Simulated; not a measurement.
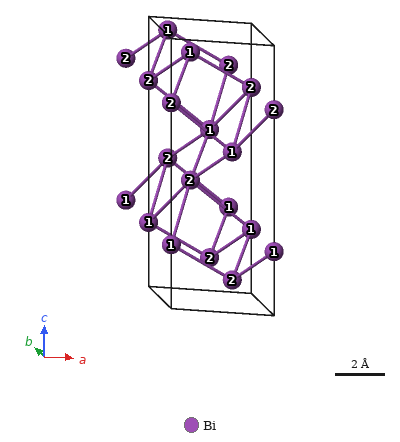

Fig. 1: The structure as given in the input (ball-and-stick view of the cell 3 times as large as that of the calculation, set on its symmetry axes, repeated 1 × 2 × 1, seen slightly off an axis; atoms are numbered from 1 in the order of the input).

**Geometry relaxation of Bi**

The run: geometry relaxation of Bi (2 atoms in the cell). Method and program: DFT LDA, scalar-relativistic, plane waves, PAW, no spin polarisation.

The structure derives from an entry of the Crystallography Open Database. Figures and captions count atoms from 1; the log counts them from 0 in places.

## The input
```yaml
crystal:
  lattice:
    - [2.2469950542, 1.2973031994, 3.8314881831]
    - [-2.2469950542, 1.2973031994, 3.8314881831]
    - [0.0, -2.5946063989, 3.8314881831]
  atoms:
    - { symbol: Bi, position: [0.2371462886, 0.2371462886, 0.2371462886] }
    - { symbol: Bi, position: [0.7628537114, 0.7628537114, 0.7628537114] }
basis:
  ecutwfc: 420
kpoints:
  mp_grid: { grid: [12, 12, 12] }
hamiltonian:
  xc: lda
scf:
  occupations: { method: fermi_dirac, width: 0.15 }
output:
  forces: true
  stress: true
  eigenvalues: true
  write_density: true
  write_potential: true
  elf: true
  volumetric_format: npy
relax:
  adjacent_minimum: "off"
  f_tol: 0.001
  max_steps: 60
  cell: { stress_tol: 0.01 }
```

Launched with:
```bash
dft run input.yaml --threads 2 --pin off --max-ram 5120MiB --backend cpu --events-out ev --progress --plain --runs-dir out
```

## Output
```
Engine: dft, aarch64-unknown-linux-gnu
Pseudopotentials: kind: paw
Pseudopotential: Bi, paw, valence charge 15, recommended cutoff 420 eV (normal), Bi.paw
Functional definition: SPW92
  exchange = slater_x
  correlation = pw_c
Crystal: 2 atoms, lattice volume = 67.014 Å³
Basis set: ecut = 420 eV, 1291 PW (Γ)
Bands: 19, of which v1, the nominal top of the filled ones, is band 15 counted from 1 (14 counted from 0)
Symmetry: 12 space group operations
Space group: R-3m (ITA 166), of the structure as read, at distance tolerance 4.1e-5 Å
k-points: 189 of 1728
Non-local potential: Bi, projectors of the file, l = 0: 2, l = 1: 2, l = 2: 2, l = 3: 2
PAW form: soft (Blöchl's): semilocal exchange-correlation on the pseudo side does not see the compensation charge
PAW frozen core: Bi, regenerated for the run's functional, and the local potential with it (the file was generated under x = pbe(κ = 0.804, μ = 0.2195149727645171), c = pbe(β = 0.06672455060314922))
PAW one-centre angular grid: Bi, 590 points (default); XC on 64 Gauss nodes
Initial density: superposition of atomic densities (neutral atoms: chi_scale 0, normalization atom), corrected by the library's trained network
Initial wavefunctions: pseudopotential atomic-orbital guess
Functional: x = slater, c = lda
SCF iter   1: F=—  HF=-24171.740740 eV  |F-HF|=—  |Δ(HF+E_count)|=         —  Δρ=3.51e-3  dr2=4.17e-3  ethr=1.77e-3  ⟨swp⟩=5.5  Hψ=16068  notcnv=0
preconditioner: auto → Kerker (q_TF=auto, 2.386 Å⁻¹)  [metal: Δε(μ)=0.099 eV  Ē_g=20.387 eV  σ=0.150 eV  W_gap=0.16  n_scr=14 (ndim 8)  ℏωp=24.8 eV  f_vac=0.001  D(μ)=0.47/eV (n_scr^D=0)]
SCF iter   2: F=—  HF=-24171.740121 eV  |F-HF|=—  |Δ(HF+E_count)|=   6.19e-4  Δρ=1.81e-3  dr2=1.06e-3  ethr=1.39e-5  ⟨swp⟩=2.7  Hψ=8384  notcnv=0
SCF iter   3: F=—  HF=-24171.739869 eV  |F-HF|=—  |Δ(HF+E_count)|=   2.52e-4  Δρ=2.03e-4  dr2=2.66e-5  ethr=3.52e-6  ⟨swp⟩=2.0  Hψ=5859  notcnv=0
SCF iter   4: F=—  HF=-24171.739847 eV  |F-HF|=—  |Δ(HF+E_count)|=   2.21e-5  Δρ=6.36e-5  dr2=1.76e-6  ethr=8.87e-8  ⟨swp⟩=2.3  Hψ=6601  notcnv=0
SCF iter   5: F=—  HF=-24171.739846 eV  |F-HF|=—  |Δ(HF+E_count)|=   6.41e-7  Δρ=1.54e-5  dr2=3.14e-7  ethr=5.87e-9  ⟨swp⟩=2.0  Hψ=6348  notcnv=0
SCF iter   6: F=-24171.739846 eV  HF=-24171.739846 eV  |F-HF|=1.15e-8  |Δ(HF+E_count)|=   8.07e-8  Δρ=4.71e-6  dr2=3.66e-8  ethr=3.33e-10  ⟨swp⟩=10.5  Hψ=27968  notcnv=0
SCF 1 converged in 6 iterations: F = -24171.739846 eV  dr2 = 3.66e-8
  greatest PAW one-centre occupation: 0.988 electrons in one spin orbital (limit 2), on the Bi atom at site 1 (counted from 0), in its partial waves of l = 2
relax step   1: F+E_penalty+E_count = -24171.73984632 eV  Δ(F+E_penalty+E_count) = +0.000e0 eV  max|allowed force component| = 4.911e-2 eV/Å  Δτ_max = 0.0000 Å  P = +0.044 GPa  Ω = 67.014 Å³  (6 SCF iters, dr2 threshold 1.00e-7 eV, accepted)
Crystal: 2 atoms, lattice volume = 67.044 Å³
Initial density: handed on by an earlier stage of this run
Initial wavefunctions: those handed on with the density
iter 1 solved again at ethr=1.71e-7 eV; its pass at ethr=3.10e-3 eV (dr2=5.13e-5 eV) is discarded
SCF iter   1: F=—  HF=-24171.740194 eV  |F-HF|=—  |Δ(HF+E_count)|=         —  Δρ=3.27e-4  dr2=5.44e-5  ethr=1.71e-7  ⟨swp⟩=3.0  Hψ=21263  notcnv=0
preconditioner: auto → Kerker (q_TF=auto, 2.386 Å⁻¹)  [metal: Δε(μ)=0.094 eV  Ē_g=20.399 eV  σ=0.150 eV  W_gap=0.16  n_scr=14 (ndim 8)  ℏωp=24.8 eV  f_vac=0.000  D(μ)=0.50/eV (n_scr^D=0)]
SCF iter   2: F=—  HF=-24171.740184 eV  |F-HF|=—  |Δ(HF+E_count)|=   9.97e-6  Δρ=1.90e-4  dr2=1.82e-5  ethr=1.71e-7  ⟨swp⟩=1.0  Hψ=3638  notcnv=0
SCF iter   3: F=—  HF=-24171.740180 eV  |F-HF|=—  |Δ(HF+E_count)|=   4.21e-6  Δρ=3.37e-5  dr2=1.11e-6  ethr=6.07e-8  ⟨swp⟩=1.1  Hψ=3700  notcnv=0
SCF iter   4: F=—  HF=-24171.740180 eV  |F-HF|=—  |Δ(HF+E_count)|=   4.03e-7  Δρ=1.25e-5  dr2=1.54e-7  ethr=3.70e-9  ⟨swp⟩=2.1  Hψ=4646  notcnv=0
SCF iter   5: F=-24171.740180 eV  HF=-24171.740180 eV  |F-HF|=8.77e-10  |Δ(HF+E_count)|=   3.19e-8  Δρ=3.29e-6  dr2=1.03e-8  ethr=5.02e-10  ⟨swp⟩=10.0  Hψ=27084  notcnv=0
SCF 2 converged in 5 iterations: F = -24171.740180 eV  dr2 = 1.03e-8
relax step   2: F+E_penalty+E_count = -24171.74017975 eV  Δ(F+E_penalty+E_count) = -3.334e-4 eV  max|allowed force component| = 5.601e-3 eV/Å  Δτ_max = 0.0084 Å  P = -0.127 GPa  Ω = 67.044 Å³  energy of the carried Pulay correction = -4.591e-6 eV  (5 SCF iters, dr2 threshold 1.51e-7 eV, accepted)
Crystal: 2 atoms, lattice volume = 66.891 Å³
iter 1 solved again at ethr=1.67e-8 eV; its pass at ethr=3.10e-3 eV (dr2=5.00e-6 eV) is discarded
SCF iter   1: F=—  HF=-24171.740291 eV  |F-HF|=—  |Δ(HF+E_count)|=         —  Δρ=5.17e-5  dr2=1.63e-6  ethr=1.67e-8  ⟨swp⟩=3.0  Hψ=22646  notcnv=0
preconditioner: auto → Kerker (q_TF=auto, 2.387 Å⁻¹)  [metal: Δε(μ)=0.096 eV  Ē_g=20.410 eV  σ=0.150 eV  W_gap=0.16  n_scr=14 (ndim 8)  ℏωp=24.9 eV  f_vac=0.000  D(μ)=0.50/eV (n_scr^D=0)]
SCF iter   2: F=—  HF=-24171.740291 eV  |F-HF|=—  |Δ(HF+E_count)|=   3.23e-7  Δρ=3.13e-5  dr2=7.46e-7  ethr=5.45e-9  ⟨swp⟩=1.0  Hψ=3591  notcnv=0
SCF iter   3: F=-24171.740291 eV  HF=-24171.740291 eV  |F-HF|=1.10e-8  |Δ(HF+E_count)|=   1.94e-7  Δρ=6.27e-6  dr2=5.19e-8  ethr=2.74e-10  ⟨swp⟩=8.6  Hψ=27760  notcnv=0
SCF 3 converged in 3 iterations: F = -24171.740291 eV  dr2 = 5.19e-8
relax step   3: F+E_penalty+E_count = -24171.74029090 eV  Δ(F+E_penalty+E_count) = -1.112e-4 eV  max|allowed force component| = 1.448e-3 eV/Å  Δτ_max = 0.0004 Å  P = -0.015 GPa  Ω = 66.891 Å³  energy of the carried Pulay correction = +1.873e-5 eV  (3 SCF iters, dr2 threshold 8.23e-8 eV, accepted)
Crystal: 2 atoms, lattice volume = 66.835 Å³
iter 1 solved again at ethr=4.53e-8 eV; its pass at ethr=3.10e-3 eV (dr2=1.36e-5 eV) is discarded
SCF iter   1: F=—  HF=-24171.740336 eV  |F-HF|=—  |Δ(HF+E_count)|=         —  Δρ=8.36e-5  dr2=3.70e-6  ethr=4.53e-8  ⟨swp⟩=3.0  Hψ=22778  notcnv=0
preconditioner: auto → Kerker (q_TF=auto, 2.387 Å⁻¹)  [metal: Δε(μ)=0.099 eV  Ē_g=20.412 eV  σ=0.150 eV  W_gap=0.16  n_scr=14 (ndim 8)  ℏωp=24.9 eV  f_vac=0.000  D(μ)=0.50/eV (n_scr^D=0)]
SCF iter   2: F=—  HF=-24171.740334 eV  |F-HF|=—  |Δ(HF+E_count)|=   1.57e-6  Δρ=5.00e-5  dr2=1.61e-6  ethr=1.23e-8  ⟨swp⟩=1.0  Hψ=3591  notcnv=0
SCF iter   3: F=—  HF=-24171.740334 eV  |F-HF|=—  |Δ(HF+E_count)|=   3.58e-7  Δρ=7.88e-6  dr2=9.20e-8  ethr=5.38e-9  ⟨swp⟩=2.1  Hψ=4181  notcnv=0
SCF iter   4: F=-24171.740334 eV  HF=-24171.740334 eV  |F-HF|=1.23e-9  |Δ(HF+E_count)|=   2.64e-8  Δρ=2.39e-6  dr2=4.74e-9  ethr=3.01e-11  ⟨swp⟩=8.0  Hψ=27150  notcnv=0
SCF 4 converged in 4 iterations: F = -24171.740334 eV  dr2 = 4.74e-9
relax step   4: F+E_penalty+E_count = -24171.74033365 eV  Δ(F+E_penalty+E_count) = -4.275e-5 eV  max|allowed force component| = 1.436e-4 eV/Å  Δτ_max = 0.0013 Å  P = -0.000 GPa  Ω = 66.835 Å³  energy of the carried Pulay correction = +2.726e-5 eV  (4 SCF iters, dr2 threshold 9.02e-9 eV, accepted)
Initial wavefunctions: pseudopotential atomic-orbital guess (no wavefunctions were taken with the density)
iter 1 solved again at ethr=7.98e-8 eV; its pass at ethr=3.10e-3 eV (dr2=2.39e-5 eV) is discarded
SCF iter   1: F=—  HF=-24171.740295 eV  |F-HF|=—  |Δ(HF+E_count)|=         —  Δρ=4.07e-6  dr2=6.23e-9  ethr=7.98e-8  ⟨swp⟩=3.9  Hψ=27551  notcnv=0
eigensolver tolerance schedule: the retry pair's looser diagonalisation over-reported the residual by 3842.96 of it (diagonalisation noise at 0.11 of the residual, at the tolerance the schedule requests for it); recorded, not acted on — ethr = c·dr2/N_el stays at c = 1.0e-1
preconditioner: auto → Kerker (q_TF=auto, 2.387 Å⁻¹)  [metal: Δε(μ)=0.099 eV  Ē_g=20.413 eV  σ=0.150 eV  W_gap=0.16  n_scr=14 (ndim 8)  ℏωp=24.9 eV  f_vac=0.000  D(μ)=0.50/eV (n_scr^D=0)]
SCF iter   2: F=—  HF=-24171.740304 eV  |F-HF|=—  |Δ(HF+E_count)|=   8.30e-6  Δρ=2.38e-6  dr2=2.65e-9  ethr=2.08e-11  ⟨swp⟩=3.0  Hψ=7437  notcnv=0
SCF iter   3: F=—  HF=-24171.740304 eV  |F-HF|=—  |Δ(HF+E_count)|=  7.28e-12  Δρ=4.72e-7  dr2=2.50e-10  ethr=8.83e-12  ⟨swp⟩=2.3  Hψ=5054  notcnv=0
SCF iter   4: F=—  HF=-24171.740304 eV  |F-HF|=—  |Δ(HF+E_count)|=  1.46e-11  Δρ=2.40e-7  dr2=3.14e-11  ethr=8.33e-13 (applied; sched 1.00e-12)  ⟨swp⟩=2.0  Hψ=4116  notcnv=0
SCF iter   5: F=-24171.740304 eV  HF=-24171.740304 eV  |F-HF|=0.00e0  |Δ(HF+E_count)|=  3.64e-12  Δρ=2.89e-8  dr2=7.30e-13  ethr=1.00e-12  ⟨swp⟩=4.9  Hψ=19053  notcnv=0
SCF 5 converged in 5 iterations: F = -24171.740304 eV  dr2 = 7.30e-13
relax step   5: F+E_penalty+E_count = -24171.74030379 eV  Δ(F+E_penalty+E_count) = +2.986e-5 eV  max|allowed force component| = 1.400e-4 eV/Å  Δτ_max = 0.0000 Å  P = +0.000 GPa  Ω = 66.835 Å³  stress off target by 7.79e-3 GPa  SCF on the basis re-selected at this cell (its energy is not comparable with the rows above)  (5 SCF iters)
```

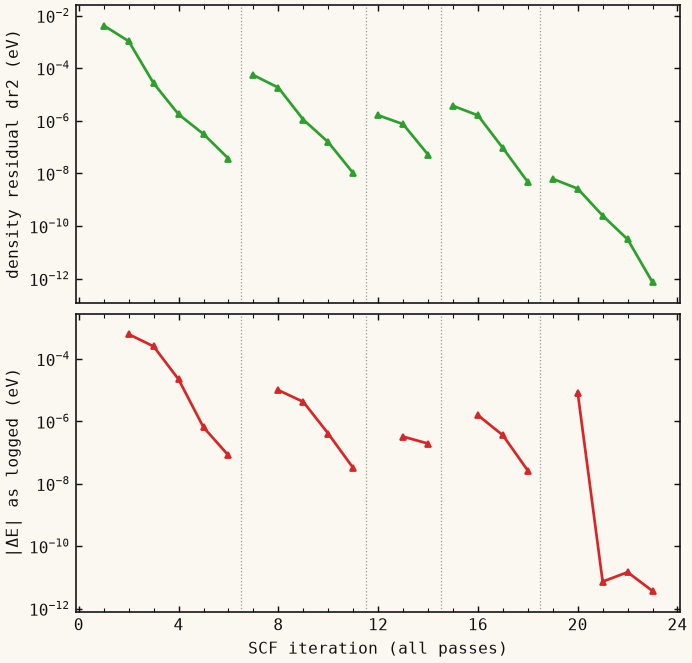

Fig. 2: Convergence of the self-consistent field: density residual dr2 and size of the energy change against the SCF iteration. The dotted lines part the SCF passes of the relaxation: geometry steps, rejected trials and re-solves on a re-selected basis. The 5 passes take 3 to 6 iterations each, 23 in all.

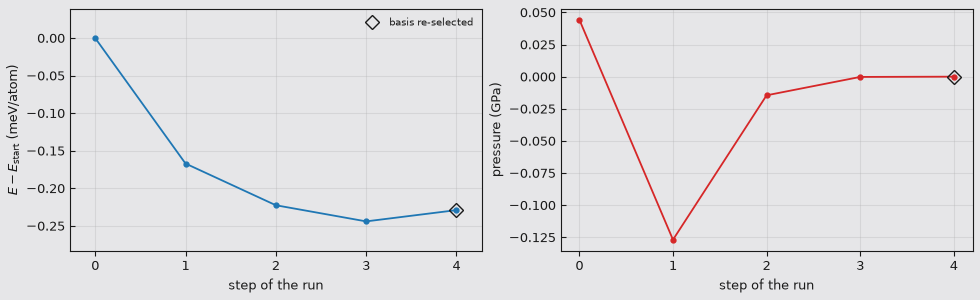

Fig. 3: Progress of the relaxation, step by step (the first geometry is step 0 here and step 1 in the log). After 3 geometry steps the energy has fallen by 0.2 meV per atom. Largest force component: 0.049 eV/Å at the start, 0.00014 eV/Å at the end. Pressure: 0.04 GPa at the start and 0.00 GPa at the end. The largest moves relative to the cell, 0.010 Å, are those of Bi1 and Bi2. A last SCF at the same geometry on a re-selected plane-wave basis shifts the energy by +0.0 meV per atom. (Atoms are counted from 1 in the order of the input.)

```
basis re-selected at this cell: Δ(F+E_penalty+E_count) = +2.986e-5 eV, ΔP = +0.000 GPa vs the last step (what re-selecting the basis moved, of the pressure what is left beyond the Pulay correction that the steps carried, after the strain that the cell walked since its last selection, with what the two solves' SCF thresholds leave and, on support functions, any second-order correction that the steps lacked; it is no measure of the basis error at this ecutwfc). This SCF's stress stands 7.79e-3 GPa from its target on what of the cell is left free (relax.cell.stress_tol is 1.00e-2 GPa) and its largest allowed force component is 1.40e-4 eV/Å (relax.f_tol is 1.00e-3 eV/Å): within both
SCF converged after 5 iterations
Free energy (F): -24171.740304 eV
Harris-Foulkes:  -24171.740304 eV  (|F-HF|=0.00e0)
Internal energy: -24171.696862 eV  (E = F + TS)
E sigma→0 (E₀):  -24171.718583 eV
Entropy (-TS):   -0.043442 eV (-21.721 meV/atom)
Fermi energy:    10.180250 eV
--- Per-component energies (eV) ---
  E_band       = -204.924814
  E_kinetic    = 607.948165
  E_local      = -3034.602340  (includes V_loc(G=0)·N_el)
  E_nonlocal   = 1126.611597
  E_hartree    = 981.633336
  E_xc         = -301.539685
  E_vxc        = -290.020947  (∫ρ·V_xc dr)
  E_paw        = -20705.766940  (= ΣΔE_a)
  E_vpaw       = -578.126894  (= ΣTr[D̂ρ^β])
  E_aug_tail   = -0.001064  (compensation charges beyond the density's cutoff)
  E_ewald      = -2845.970161
  E_core_change = -0.009770  (= ΣΔE_core)
  E_smearing   = -0.043442  (= −TS)
  E_closure    = -0.000000  (closes the sum)
  Σ components = -24171.740304   (vs F -24171.740304, Δ=0.00e0)
--- Forces (eV/Å), atoms counted from 1 ---
  atom   1  Bi     0.00000000     0.00000000    -0.00014002
  atom   2  Bi    -0.00000000    -0.00000000     0.00014002
  max |Σ_I F_I| component: 4.63e-18 eV/Å
--- Stress (GPa, compression-positive) ---
        0.003909       0.000000      -0.000000
        0.000000       0.003909       0.000000
       -0.000000       0.000000      -0.007794
  P = ⅓ Tr σ = 0.0000 GPa (0.000 kbar)
--- Band table (eV; the first three rows and the last of 189) ---
  k-point 0: bands = ["-12.7482", "-12.7482", "-12.5750", "-12.5750", "-12.5651", "-12.3643", "-12.3573", "-12.3573", "-12.2207", "-12.2207", "-3.2689", "2.7613", "8.5948", "8.8289", "8.8289", "12.9959", "13.2472", "13.2472", "15.6814"]
  k-point 1: bands = ["-12.7414", "-12.7406", "-12.5720", "-12.5707", "-12.5611", "-12.3679", "-12.3608", "-12.3601", "-12.2293", "-12.2281", "-3.2004", "2.5848", "8.6303", "8.8360", "8.8586", "12.8071", "12.9103", "13.0409", "15.3851"]
  k-point 2: bands = ["-12.7216", "-12.7180", "-12.5636", "-12.5583", "-12.5493", "-12.3791", "-12.3713", "-12.3679", "-12.2540", "-12.2495", "-2.9961", "2.1043", "8.7049", "8.8626", "8.9518", "12.1060", "12.4345", "12.5362", "15.1650"]
  k-point 188: bands = ["-12.6107", "-12.6107", "-12.5186", "-12.5186", "-12.5029", "-12.4231", "-12.4036", "-12.4036", "-12.3723", "-12.3723", "-1.7112", "-0.2123", "9.3389", "9.6124", "9.6124", "10.5694", "10.5694", "10.6543", "17.6009"]
--- Relaxed structure (4 steps of the walk, 4 accepted, 1 SCFs on fresh bases) ---
  F+E_penalty+E_count = -24171.74030379 eV   max|allowed force component| = 1.400e-4 eV/Å   (the final SCF, on the basis selected at the relaxed cell)
  cell:  # Å, volume = 66.8347 Å³
    - [2.2468781792985246, 1.2972357216376758, 3.8216612390814224]
    - [-2.2468781792985246, 1.2972357216376758, 3.8216612390814224]
    - [1.9681088742318273e-34, -2.594471443325223, 3.8216612390644937]
  atoms:
    - { symbol: Bi, position: [0.23802611420873174, 0.23802611420873174, 0.23802611420873174] }
    - { symbol: Bi, position: [0.7619738857912682, 0.7619738857912682, 0.7619738857912682] }
```

## Trajectory as extended XYZ (Å, eV, eV/Å), 5 frames, from step=1 to step=5
```
2
Lattice="2.2470 1.2973 3.8315 -2.2470 1.2973 3.8315 0.0000 -2.5946 3.8315" Properties=species:S:1:pos:R:3:forces:R:3 step=1 energy=-24171.73985 pressure_GPa=0.04
Bi    0.0000    0.0000    2.7259    0.0000   0.0000   0.0491
Bi    0.0000    0.0000    8.7686    0.0000   0.0000  -0.0491
2
Lattice="2.2464 1.2970 3.8352 -2.2464 1.2970 3.8352 0.0000 -2.5939 3.8352" Properties=species:S:1:pos:R:3:forces:R:3 step=2 energy=-24171.74018 pressure_GPa=-0.13
Bi    0.0000    0.0000    2.7369    0.0000   0.0000  -0.0056
Bi    0.0000    0.0000    8.7686    0.0000   0.0000   0.0056
2
Lattice="2.2455 1.2964 3.8296 -2.2455 1.2964 3.8296 0.0000 -2.5929 3.8296" Properties=species:S:1:pos:R:3:forces:R:3 step=3 energy=-24171.74029 pressure_GPa=-0.01
Bi    0.0000    0.0000    2.7333    0.0000   0.0000   0.0014
Bi    0.0000    0.0000    8.7554    0.0000   0.0000  -0.0014
2
Lattice="2.2469 1.2972 3.8217 -2.2469 1.2972 3.8217 0.0000 -2.5945 3.8217" Properties=species:S:1:pos:R:3:forces:R:3 step=4 energy=-24171.74033 pressure_GPa=-0.00
Bi    0.0000    0.0000    2.7290    0.0000   0.0000  -0.0001
Bi    0.0000    0.0000    8.7360    0.0000   0.0000   0.0001
2
Lattice="2.2469 1.2972 3.8217 -2.2469 1.2972 3.8217 0.0000 -2.5945 3.8217" Properties=species:S:1:pos:R:3:forces:R:3 step=5 energy=-24171.74030 pressure_GPa=0.00
Bi    0.0000    0.0000    2.7290    0.0000   0.0000  -0.0001
Bi    0.0000    0.0000    8.7360    0.0000   0.0000   0.0001
```

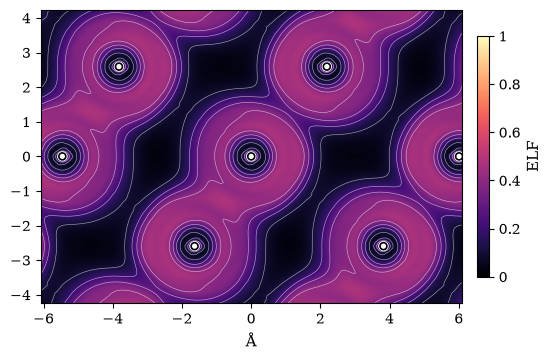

Fig. 4: Electron localisation function on the (110) plane of the conventional cell. Circles mark the nuclei in the plane (Bi). The plane passes through Bi nuclei. Bi–Bi (3.07 Å): the ELF is about 0.50 at the midpoint, as expected for metallic bonding. Bi–Bi (3.39 Å): the ELF is about 0.30 at the midpoint (no shared electron pair). The strong features right at Bi lie inside the PAW spheres (semicore, d or f shells) and say nothing about bonding. The fields are those of the smooth PAW valence density.

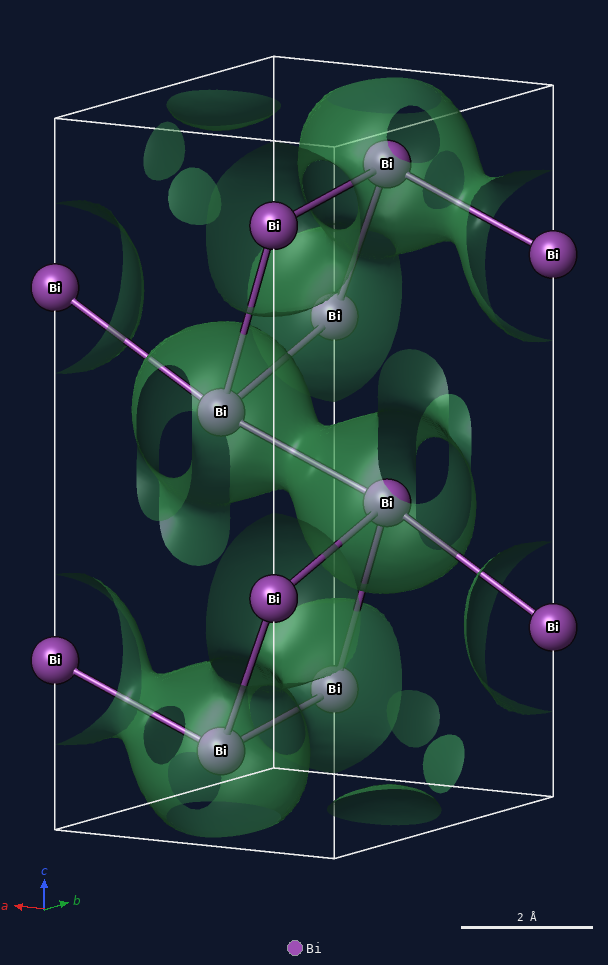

Fig. 5: Isosurface of the valence electron density at 0.2 e/Å³ (green), seen at an oblique angle. Sticks mark near contacts. The outline is the cell set on symmetry axes. At this value the density is joined into sheets; it holds about 85 % of the electrons treated as valence (semicore included). It is pinched off along the Bi–Bi (3.39 Å) contacts. On the grid the lowest density along these lines, outside the cores, is 0.28 e/Å³ (Bi–Bi, 3.07 Å) and 0.16 e/Å³ (Bi–Bi, 3.39 Å).

## Summary

```json
{"quantity": "outcome", "value": "converged"}
{"quantity": "space group (tolerance 0.01 Å)", "value": "R-3m (166)"}
{"quantity": "electrons treated", "value": "30"}
{"quantity": "free energy", "value": "−24171.7403 eV"}
{"quantity": "Fermi energy", "value": "10.180 eV"}
{"quantity": "gap on the k-point mesh", "value": "none (metallic)"}
{"quantity": "pressure", "value": "0.00 GPa"}
{"quantity": "final volume", "value": "66.83 Å³"}
{"quantity": "largest force (length of the vector) at the end", "value": "under 0.001 eV/Å"}
{"quantity": "final cell", "value": "a = 4.619 Å, b = 4.619 Å, c = 4.619 Å, α = 58.21°, β = 58.21°, γ = 58.21°"}
{"quantity": "hardware", "value": "2 threads of Arm Neoverse V1, 24 GiB of memory available, shared host"}
{"quantity": "wall time", "value": "37 s (CPU time 72 s)"}
{"quantity": "peak memory", "value": "0.48 GiB"}
```

## Notes

Results are sensitive to the k-point mesh. Spin–orbit coupling is left out, which matters for Bi.
